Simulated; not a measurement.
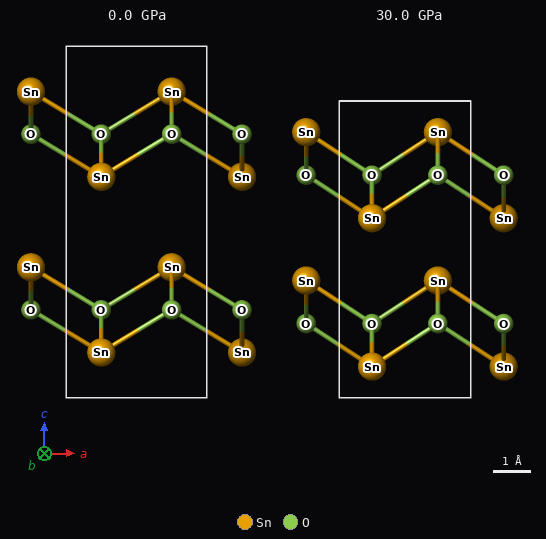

A crystal of SnO (set up in P4/nmm), relaxed (cell and atoms) at several target pressures. The picture shows the first and the last member. The picture is a ball-and-stick view of the cell of the calculation, seen along the b axis.

Computed with an electronic-structure code: DFT PBEsol, scalar-relativistic, plane waves, PAW. Settings: plane-wave cutoff 420 eV; k-point mesh 10 × 10 × 4 at 0.0 to 15.0, 10 × 10 × 6 at 30.0 GPa; occupations gaussian; smearing width 0.1 eV; no spin polarisation; cell and atoms relaxed; force threshold 0.008 eV/Å.

| pressure (GPa) | volume (Å³/atom) | a (Å) | c (Å) |
| --- | --- | --- | --- |
| 0.0 | 17.204 | 3.806 | 9.503 |
| 3.0 | 16.042 | 3.764 | 9.057 |
| 8.0 | ? | ? | ? |
| 15.0 | 13.941 | 3.643 | 8.405 |
| 30.0 | 12.712 | 3.560 | 8.025 |

> Estimate the missing row from the others, and compare with the calculation.

Murnaghan's form V = V₀(1 + B′P/B₀)^(−1/B′), with V₀ = 17.204 Å³ from the row at zero pressure, fits the other rows with B₀ = 35.1 GPa and B′ = 6.02 (largest miss 0.017 Å³). At 8.0 GPa it gives 17.204 × (1 + 6.02 × 8.0/35.1)^(−1/6.02) = 14.904 Å³ per atom. The calculation gives 14.896 Å³/atom (a = 3.702 Å, c = 8.696 Å). The estimate is 0.008 Å³/atom too high. From the first member to the last: O–Sn 2.224 → 2.127 Å.

The whole series:

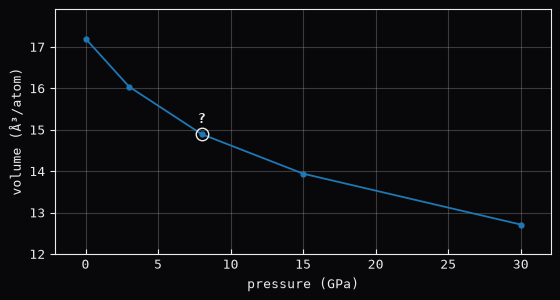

Whether another phase lies lower wasn't checked.

Limits of the set-up: without a dispersion correction the spacing of layers or molecules that only dispersion holds together is unreliable.

Time and hardware: 5 of the runs behind this (inputs of 8 atoms) took 81 s to 5.3 min of wall time each (median 3.1 min), on 2 threads of AMD EPYC (Zen 3) or Intel Xeon at 2.5 GHz (Skylake/Cascade Lake). Among them: PBEsol cell relaxation, 81 s. Launch command: `dft run input.yaml --threads 2 --pin off --max-ram 5120MiB --backend cpu --events-out ev --progress --plain --runs-dir out`. The hosts were shared with other jobs. The program was a development build.
